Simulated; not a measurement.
System: Se, space group P3_121, 3 atoms in the cell.

```cif
data_structure
_symmetry_space_group_name_H-M 'P3_121'
_symmetry_Int_Tables_number 152
_cell_length_a 4.0681
_cell_length_b 4.0681
_cell_length_c 5.1277
_cell_angle_alpha 90.000
_cell_angle_beta 90.000
_cell_angle_gamma 120.000
_cell_volume 73.49
loop_
_atom_site_label
_atom_site_type_symbol
_atom_site_symmetry_multiplicity
_atom_site_Wyckoff_symbol
_atom_site_fract_x
_atom_site_fract_y
_atom_site_fract_z
_atom_site_occupancy
Se1 Se 3 a 0.24735 0.00000 0.33333 1
```

Method: DFT PBE+D3(BJ), spin-orbit coupling, plane waves, PAW, 12×12×8 k mesh.

What does the calculation give for the electronic structure? The path is Γ–M–K–Γ–A–L–H–A|L–M|H–K.

A semiconductor. The gap along this path is 0.38 eV, from the valence-band top between H and K to the conduction-band bottom at H; the smallest direct gap, at H, is only slightly larger at 0.42 eV. The top valence band spans 2.5 eV and the lowest conduction band 2.7 eV. The direct gaps are 0.42 eV at H, 2.21 eV at A and 2.46 eV at M.

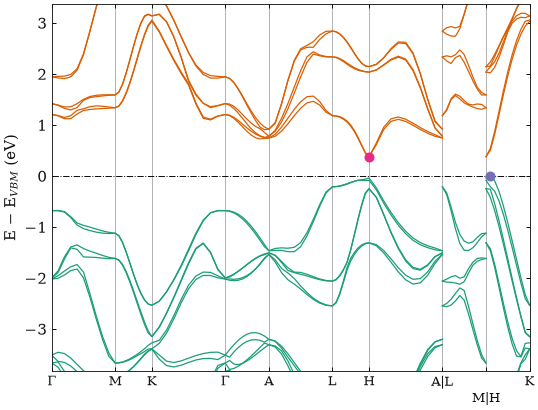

Band structure. Energies are counted from the top of the valence band.

Time and hardware: a run of the PBE+D3(BJ) single point with spin-orbit coupling behind this (3 atoms in its input) took 3.8 min of wall time on one thread of AMD EPYC 7R43 (Zen 3). The command was `dft run input.yaml --threads 1 --pin off --max-ram 2560MiB --backend cpu --events-out ev --progress --plain --runs-dir out`. The host was shared, and the program was a development build.
